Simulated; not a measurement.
**Geometry relaxation of B₈P₉ (charge +2) (part 2 of 2)**

The same run, continued: B₈P₉ (defect cell, 17 atoms in the cell, total charge +2); DFT, PBE, plane waves, PAW, spin-polarised; cutoff 420 eV, 4×4×4 k-mesh, Gaussian smearing of 0.01 eV, collinear spins. The structure derives from a Materials Project entry. The settings are looser than a standard set-up, so the numbers are not reference values.

Geometry of the input (Å; fractional positions):
```
0.0000  4.5482  -4.5482
4.5482  4.5482  0.0000
4.5482  0.0000  -4.5482
B  0.4948  0.4948  0.0052
B  0.4948  0.0052  0.0052
B  1.0052  0.4948  0.0052
B  1.0000  0.0000  -0.0000
B  0.5000  0.5000  0.5000
B  0.4948  0.0052  0.4948
B  1.0052  0.4948  0.4948
B  1.0052  0.0052  0.4948
P  0.3759  0.3759  0.3759
P  0.3759  0.8724  0.3759
P  0.8724  0.3759  0.3759
P  0.8840  0.8840  0.3481
P  0.3759  0.3759  0.8724
P  0.3481  0.8840  0.8840
P  0.8840  0.3481  0.8840
P  0.8840  0.8840  0.8840
P  0.7500  0.7500  0.7500
```

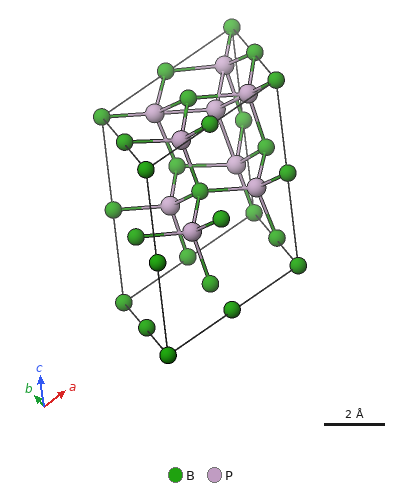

*The geometry at step 2 of the log (ball-and-stick view of the cell of the calculation, seen slightly off an axis).*

**What the program printed, continued**
```
SCF iter   1: F=—  HF=-8066.648854 eV  |F-HF|=—  |Δ(HF+E_count)|=         —  Δρ=2.28e-4 (↑2.21e-4 ↓2.28e-4)  dr2=5.61e-4  dr2_m=7.94e-8  M=0.250 μB ∫|m|=0.253 μB  β_m=0.30  ethr=5.25e-6  ⟨swp⟩=3.1  Hψ=1872  notcnv=0  defer=174
preconditioner: auto → Resta (q_TF=auto, 2.297 Å⁻¹)  ε∞=5.2  [insulator: Δε(μ)=0.024 eV  Ē_g=10.804 eV  σ=0.010 eV  W_gap=0.88  n_scr=50 (ndim 8)  ℏωp=22.2 eV  f_vac=0.000  D(μ)=2.09/eV (n_scr^D=14)  ε∞_Penn≈5.2]
spin=Collinear: Resta preconditioning applied to the charge; magnetization (m = ρ↑ − ρ↓) channel mixes plain (no charge-response kernel on spin).
SCF iter   2: F=—  HF=-8066.648754 eV  |F-HF|=—  |Δ(HF+E_count)|=   1.00e-4  Δρ=1.43e-4 (↑1.38e-4 ↓1.43e-4)  dr2=1.77e-4  dr2_m=4.14e-8  M=0.250 μB ∫|m|=0.253 μB  β_m=0.50  ethr=8.38e-7  ⟨swp⟩=1.9  Hψ=982  notcnv=0  defer=174
SCF iter   3: F=—  HF=-8066.648712 eV  |F-HF|=—  |Δ(HF+E_count)|=   4.18e-5  Δρ=3.14e-5 (↑3.01e-5 ↓3.14e-5)  dr2=7.30e-6  dr2_m=6.08e-9  M=0.250 μB ∫|m|=0.253 μB  β_m=0.75  ethr=2.64e-7  ⟨swp⟩=2.0  Hψ=1073  notcnv=0  defer=174
SCF iter   4: F=—  HF=-8066.648773 eV  |F-HF|=—  |Δ(HF+E_count)|=   6.02e-5  Δρ=5.83e-6 (↑5.72e-6 ↓5.83e-6)  dr2=4.38e-7  dr2_m=2.07e-10  M=0.250 μB ∫|m|=0.253 μB  β_m=0.76  ethr=1.09e-8  ⟨swp⟩=2.6  Hψ=1114  notcnv=0  defer=174
SCF iter   5: F=-8066.648773 eV  HF=-8066.648773 eV  |F-HF|=9.44e-9  |Δ(HF+E_count)|=   4.33e-8  Δρ=1.82e-6 (↑1.82e-6 ↓1.80e-6)  dr2=2.36e-8  dr2_m=3.58e-11  M=0.250 μB ∫|m|=0.253 μB  ethr=1.49e-10  ⟨swp⟩=11.3  Hψ=4289  notcnv=0
SCF 3 converged in 5 iterations: F = -8066.648773 eV  dr2 = 2.36e-8
relax step   3: F+E_penalty+E_count = -8066.64877260 eV  Δ(F+E_penalty+E_count) = -1.042e-3 eV  max|allowed force component| = 4.200e-3 eV/Å  Δτ_max = 0.0030 Å  (5 SCF iters, accepted)
SCF converged after 5 iterations
Magnetization: 0.2500 μB (33.6250 up, 33.3750 down)
Absolute magnetization: 0.2534 μB (∫|ρ↑−ρ↓|, with the PAW one-centre terms)
Spin contamination: 0.0001 ħ² per cell (⟨S²⟩ above its minimum at these occupations)
Per-site moments (μB) at R_I (Å): [(0.0026853190712737207, 0.8036702406305487), (0.002685319071273745, 0.8036702406305489), (0.0026853190712737307, 0.8036702406305481), (0.002413519488451717, 0.756871567750014), (-0.000619980952036794, 0.8029886156483929), (0.002685319071273738, 0.8036702406305485), (0.002685319071273722, 0.8036702406305483), (0.0026853190712737233, 0.8036702406305481), (0.0024140765595939803, 0.8029886156483929), (0.0024140765595939808, 0.8029886156483933), (0.002414076559593979, 0.8029886156483932), (0.00821643467582798, 0.756871567750014), (0.002414076559593972, 0.8029886156483929), (0.008216434675827985, 0.7568715677500144), (0.008216434675827958, 0.756871567750014), (0.008216434675828005, 0.7568715677500157), (0.01440122010217169, 0.8679042666631672)]
Free energy (F): -8066.648773 eV
Harris-Foulkes:  -8066.648773 eV  (|F-HF|=9.44e-9)
Internal energy: -8066.648657 eV  (E = F + TS)
E sigma→0 (E₀):  -8066.648715 eV
Entropy (-TS):   -0.000116 eV (-0.007 meV/atom)
Fermi energy:    11.066197 eV
--- Per-component energies (eV) ---
  E_band       = 226.215320
  E_kinetic    = 1033.817777
  E_local      = -627.187244  (includes V_loc(G=0)·N_el)
  E_nonlocal   = 457.114923
  E_hartree    = 150.965773
  E_xc         = -1178.018172
  E_vxc        = -864.394117  (∫ρ·V_xc dr)
  E_paw        = -5381.927447  (= ΣΔE_a)
  E_vpaw       = -75.067340  (= ΣTr[D̂ρ^β])
  E_aug_tail   = 0.000092  (compensation charges beyond the density's cutoff)
  E_ewald      = -2521.414360
  E_smearing   = -0.000116  (= −TS)
  E_closure    = 0.000000  (closes the sum)
  E_deformation_potential = 34.830105  (in the stress; not in F)
  Σ components = -8066.648773   (vs F -8066.648773, Δ=0.00e0)
--- Forces (eV/Å), atoms counted from 1 ---
  atom   1  B     -0.00000000    -0.00398977    -0.00000000
  atom   2  B      0.00398977    -0.00000000    -0.00000000
  atom   3  B     -0.00000000    -0.00000000    -0.00398977
  atom   4  B      0.00000000     0.00000000    -0.00000000
  atom   5  B     -0.00000000    -0.00000000     0.00000000
  atom   6  B     -0.00000000    -0.00000000     0.00398977
  atom   7  B     -0.00398977    -0.00000000     0.00000000
  atom   8  B     -0.00000000     0.00398977     0.00000000
  atom   9  P     -0.00342930    -0.00342930     0.00342930
  atom  10  P      0.00342930     0.00342930     0.00342930
  atom  11  P     -0.00342930     0.00342930    -0.00342930
  atom  12  P      0.00419953    -0.00419953    -0.00419953
  atom  13  P      0.00342930    -0.00342930    -0.00342930
  atom  14  P     -0.00419953     0.00419953    -0.00419953
  atom  15  P      0.00419953     0.00419953     0.00419953
  atom  16  P     -0.00419953    -0.00419953     0.00419953
  atom  17  P     -0.00000000    -0.00000000    -0.00000000
  max |Σ_I F_I| component: 1.11e-15 eV/Å
--- Band table (eV; the first three rows and the last of 16) ---
  k-point 0 ↑: bands = ["-6.8527", "-3.2467", "-2.7572", "-2.7572", "-2.7572", "-1.8885", "-0.7224", "-0.7224", "-0.7224", "0.7255", "0.7255", "0.7255", "1.4941", "1.4941", "1.6499", "4.5828", "4.5828", "4.5828", "6.1078", "6.1078", "6.1078", "7.1980", "7.8370", "7.8370", "7.8370", "8.0871", "8.0871", "8.4347", "8.4347", "8.4347", "9.6659", "9.6659", "9.6659", "10.7282", "10.7282", "10.7282", "11.0743", "11.0743", "11.5952", "11.5952", "11.5952", "13.3396", "13.5518", "13.5518", "13.5518", "14.1021", "14.1021", "14.1021", "14.2436", "14.2436", "14.9540", "14.9540"]
  k-point 1 ↑: bands = ["-6.6898", "-4.0003", "-2.8015", "-2.7484", "-2.7484", "-1.5902", "-1.1014", "-1.1014", "-0.7403", "1.1254", "1.1254", "1.7704", "2.1974", "2.1974", "2.2968", "3.6119", "4.3414", "4.3414", "5.6358", "5.6358", "6.3483", "6.5788", "7.0048", "7.0048", "7.4231", "7.4231", "7.7707", "7.9312", "8.3002", "8.3002", "8.3506", "9.3849", "9.3849", "10.9824", "11.0510", "11.0510", "12.0705", "12.0705", "12.1082", "12.6837", "12.6837", "13.6220", "13.6319", "13.6319", "13.9673", "14.4274", "14.4274", "15.0441", "15.1168", "15.1168", "15.4813", "15.4813"]
  k-point 2 ↑: bands = ["-6.4722", "-4.5737", "-2.8864", "-2.7304", "-2.7304", "-1.7287", "-1.3913", "-1.3913", "-0.0368", "1.7412", "1.8819", "1.8819", "2.4137", "2.4137", "3.1897", "4.4028", "4.4028", "4.6510", "5.1023", "5.2669", "5.2669", "5.6157", "5.9843", "5.9843", "6.7984", "6.7984", "6.9891", "7.0641", "8.5863", "8.5863", "8.7674", "8.8774", "8.8774", "10.8409", "11.4578", "11.4578", "12.6628", "12.6628", "12.9103", "12.9103", "13.6880", "13.8860", "14.0086", "14.9492", "14.9492", "15.2583", "15.2583", "15.4819", "16.4035", "16.4035", "16.4876", "16.4876"]
  k-point 7 ↓: bands = ["-6.3051", "-4.3971", "-3.5886", "-3.5534", "-1.9124", "-1.8269", "-1.3377", "-1.1282", "0.6548", "1.3449", "2.2626", "2.4720", "2.6610", "2.8523", "3.9557", "4.0587", "4.3086", "4.6733", "4.9145", "4.9973", "5.1040", "5.5974", "5.7466", "5.9843", "6.2672", "6.4613", "6.4747", "6.4839", "7.5101", "7.7753", "8.0612", "8.2342", "10.1577", "11.8438", "12.2639", "12.3630", "13.1031", "13.2803", "13.4261", "13.8054", "14.2164", "14.8454", "14.9683", "15.1602", "15.2443", "15.6906", "15.7908", "15.8567", "16.1280", "16.1924", "16.2070", "16.2659"]
--- Relaxed structure (3 steps of the walk, 3 accepted, 0 SCFs on fresh bases) ---
  F+E_penalty+E_count = -8066.64877260 eV   max|allowed force component| = 4.200e-3 eV/Å
  atoms:
    - { symbol: B, position: [0.4943320679747334, 0.4943320679747334, 0.005667932025266553] }
    - { symbol: B, position: [0.49433206797473345, 0.00566793202526647, 0.005667932025266498] }
    - { symbol: B, position: [1.0056679320252666, 0.4943320679747335, 0.005667932025266498] }
    - { symbol: B, position: [0.9999999999999999, 0.0, 0.0] }
    - { symbol: B, position: [0.4999999999999999, 0.5, 0.5] }
    - { symbol: B, position: [0.4943320679747334, 0.005667932025266553, 0.4943320679747334] }
    - { symbol: B, position: [1.0056679320252666, 0.4943320679747334, 0.4943320679747334] }
    - { symbol: B, position: [1.0056679320252666, 0.005667932025266498, 0.4943320679747335] }
    - { symbol: P, position: [0.3764462459003756, 0.3764462459003757, 0.37644624590037573] }
    - { symbol: P, position: [0.37644624590037556, 0.870661262298873, 0.3764462459003758] }
    - { symbol: P, position: [0.8706612622988728, 0.3764462459003758, 0.37644624590037573] }
    - { symbol: P, position: [0.8835421552131569, 0.8835421552131568, 0.34937353436052854] }
    - { symbol: P, position: [0.37644624590037556, 0.3764462459003758, 0.8706612622988729] }
    - { symbol: P, position: [0.34937353436052854, 0.8835421552131568, 0.8835421552131569] }
    - { symbol: P, position: [0.8835421552131569, 0.34937353436052854, 0.8835421552131569] }
    - { symbol: P, position: [0.8835421552131569, 0.8835421552131569, 0.8835421552131569] }
    - { symbol: P, position: [0.7499999999999998, 0.7500000000000001, 0.75] }
```

**Trajectory as extended XYZ (Å, eV, eV/Å), 3 frames, from step=1 to step=3**
```
17
Lattice="0.0000 4.5482 -4.5482 4.5482 4.5482 0.0000 4.5482 0.0000 -4.5482" Properties=species:S:1:pos:R:3:forces:R:3 step=1 energy=-8066.63933
B     2.2741    4.5012   -2.2741    0.0000  -0.0618   0.0000
B     0.0470    2.2741   -2.2741    0.0618   0.0000   0.0000
B     2.2741    6.8223   -4.5952    0.0000   0.0000  -0.0618
B     0.0000    4.5482   -4.5482    0.0000   0.0000   0.0000
B     4.5482    4.5482   -4.5482    0.0000   0.0000   0.0000
B     2.2741    2.2741   -4.5012    0.0000   0.0000   0.0618
B     4.5012    6.8223   -6.8223   -0.0618   0.0000   0.0000
B     2.2741    4.5952   -6.8223    0.0000   0.0618   0.0000
P     3.4191    3.4191   -3.4191    0.1565   0.1565  -0.1565
P     5.6773    5.6773   -3.4191   -0.1565  -0.1565  -0.1565
P     3.4191    5.6773   -5.6773    0.1565  -0.1565   0.1565
P     5.6036    8.0410   -5.6036    0.1538  -0.1538  -0.1538
P     5.6773    3.4191   -5.6773   -0.1565   0.1565   0.1565
P     8.0410    5.6036   -5.6036   -0.1538   0.1538  -0.1538
P     5.6036    5.6036   -8.0410    0.1538   0.1538   0.1538
P     8.0410    8.0410   -8.0410   -0.1538  -0.1538   0.1538
P     6.8223    6.8223   -6.8223    0.0000   0.0000   0.0000
17
Lattice="0.0000 4.5482 -4.5482 4.5482 4.5482 0.0000 4.5482 0.0000 -4.5482" Properties=species:S:1:pos:R:3:forces:R:3 step=2 energy=-8066.64773
B     2.2741    4.4981   -2.2741    0.0000  -0.0194   0.0000
B     0.0501    2.2741   -2.2741    0.0194   0.0000   0.0000
B     2.2741    6.8223   -4.5983    0.0000   0.0000  -0.0194
B     0.0000    4.5482   -4.5482    0.0000   0.0000   0.0000
B     4.5482    4.5482   -4.5482    0.0000   0.0000   0.0000
B     2.2741    2.2741   -4.4981    0.0000   0.0000   0.0194
B     4.4981    6.8223   -6.8223   -0.0194   0.0000   0.0000
B     2.2741    4.5983   -6.8223    0.0000   0.0194   0.0000
P     3.4232    3.4232   -3.4232    0.0299   0.0299  -0.0299
P     5.6732    5.6732   -3.4232   -0.0299  -0.0299  -0.0299
P     3.4232    5.6732   -5.6732    0.0299  -0.0299   0.0299
P     5.6058    8.0388   -5.6058    0.0701  -0.0701  -0.0701
P     5.6732    3.4232   -5.6732   -0.0299   0.0299   0.0299
P     8.0388    5.6058   -5.6058   -0.0701   0.0701  -0.0701
P     5.6058    5.6058   -8.0388    0.0701   0.0701   0.0701
P     8.0388    8.0388   -8.0388   -0.0701  -0.0701   0.0701
P     6.8223    6.8223   -6.8223    0.0000   0.0000   0.0000
17
Lattice="0.0000 4.5482 -4.5482 4.5482 4.5482 0.0000 4.5482 0.0000 -4.5482" Properties=species:S:1:pos:R:3:forces:R:3 step=3 energy=-8066.64877
B     2.2741    4.4966   -2.2741    0.0000  -0.0040   0.0000
B     0.0516    2.2741   -2.2741    0.0040   0.0000   0.0000
B     2.2741    6.8223   -4.5998    0.0000   0.0000  -0.0040
B     0.0000    4.5482   -4.5482    0.0000   0.0000   0.0000
B     4.5482    4.5482   -4.5482    0.0000   0.0000   0.0000
B     2.2741    2.2741   -4.4966    0.0000   0.0000   0.0040
B     4.4966    6.8223   -6.8223   -0.0040   0.0000   0.0000
B     2.2741    4.5998   -6.8223    0.0000   0.0040   0.0000
P     3.4243    3.4243   -3.4243   -0.0034  -0.0034   0.0034
P     5.6721    5.6721   -3.4243    0.0034   0.0034   0.0034
P     3.4243    5.6721   -5.6721   -0.0034   0.0034  -0.0034
P     5.6075    8.0370   -5.6075    0.0042  -0.0042  -0.0042
P     5.6721    3.4243   -5.6721    0.0034  -0.0034  -0.0034
P     8.0370    5.6075   -5.6075   -0.0042   0.0042  -0.0042
P     5.6075    5.6075   -8.0370    0.0042   0.0042   0.0042
P     8.0370    8.0370   -8.0370   -0.0042  -0.0042   0.0042
P     6.8223    6.8223   -6.8223    0.0000   0.0000   0.0000
```

**Key numbers**

```tsv
quantity	value
outcome	converged
electrons treated	67
free energy	−8066.6488 eV
Fermi energy	11.066 eV
gap on the k-point mesh	none (metallic)
net moment of the cell	0.25 μB
integrated absolute moment	0.25 μB
final volume	188.17 Å³
largest force (length of the vector) at the end	0.007 eV/Å
hardware	4 threads of Intel Xeon (Granite Rapids), 16 GiB of memory available, shared host
wall time	5.3 s (CPU time 20 s)
peak memory	0.66 GiB
```

**Remarks**

Settings noted for this run: hamiltonian.pseudopotentials set to {"kind": "paw", "source": "dft"}. These settings are looser than, or depart from, a standard set-up, so the numbers are not reference values for this system. The program warns: the cutoff is below the recommended one.
